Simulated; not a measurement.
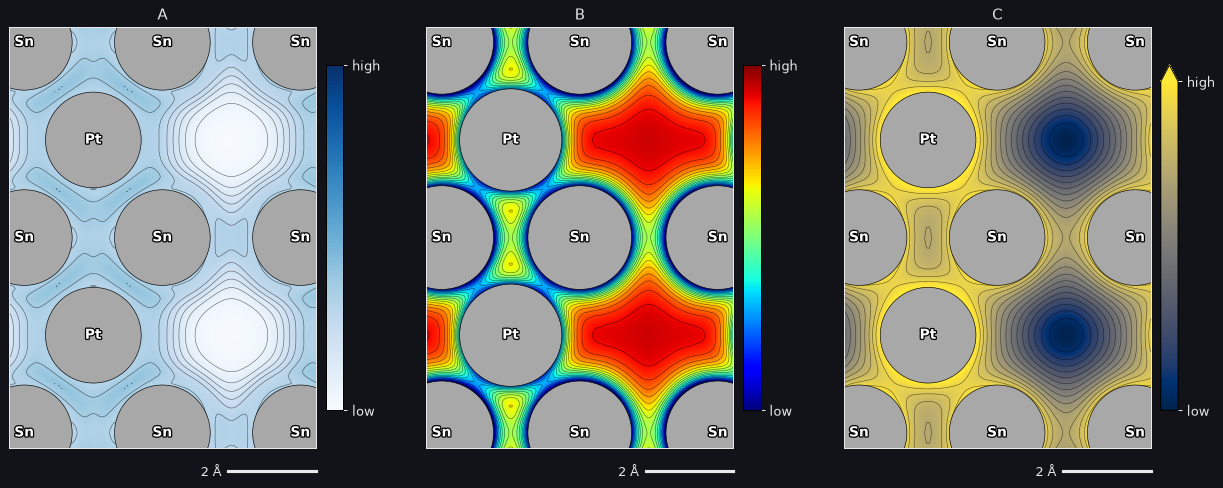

Sn2Pt: 3 fields on the (101) plane of the conventional cell, with unlabelled colour scales. Grey discs cover the atomic cores.

Space group Fm-3m; computed pressure about 6 GPa in this cell.

Level of theory: DFT LDA, scalar-relativistic, plane waves, PAW.

```yaml
crystal:
  lattice:
    - [6.30886, 0.00000, 0.00000]
    - [0.00000, 6.30886, 0.00000]
    - [0.00000, 0.00000, 6.30886]
  atoms:
    - { symbol: Sn, position: [0.25000, 0.25000, 0.25000] }
    - { symbol: Sn, position: [0.75000, 0.75000, 0.25000] }
    - { symbol: Sn, position: [0.75000, 0.25000, 0.75000] }
    - { symbol: Sn, position: [0.25000, 0.75000, 0.75000] }
    - { symbol: Sn, position: [0.75000, 0.25000, 0.25000] }
    - { symbol: Sn, position: [0.25000, 0.75000, 0.25000] }
    - { symbol: Sn, position: [0.25000, 0.25000, 0.75000] }
    - { symbol: Sn, position: [0.75000, 0.75000, 0.75000] }
    - { symbol: Pt, position: [0.00000, 0.00000, 0.00000] }
    - { symbol: Pt, position: [0.50000, 0.50000, 0.00000] }
    - { symbol: Pt, position: [0.50000, 0.00000, 0.50000] }
    - { symbol: Pt, position: [0.00000, 0.50000, 0.50000] }
```

Match the panels to the quantities (electron localisation function, electrostatic potential energy of an electron and valence pseudo-density).

Answer. Panel A: electron localisation function. Panel B: electrostatic potential energy of an electron (low next to the atoms, rising into the space between them). Panel C: valence pseudo-density. From the grid: Sn–Pt (2.73 Å): ρ at the midpoint is about 0.4 e/Å³; the ELF is about 0.40 at the midpoint.

A run of the LDA cell relaxation behind this (3 atoms in its input) took 32 s of wall time on one thread of Arm Neoverse V2, with a peak memory of 0.41 GiB. Command: `dft run input.yaml --threads 1 --pin off --max-ram 3072MiB --backend cpu --events-out ev --progress --plain --runs-dir out`. The host was shared, and the program was a development build.
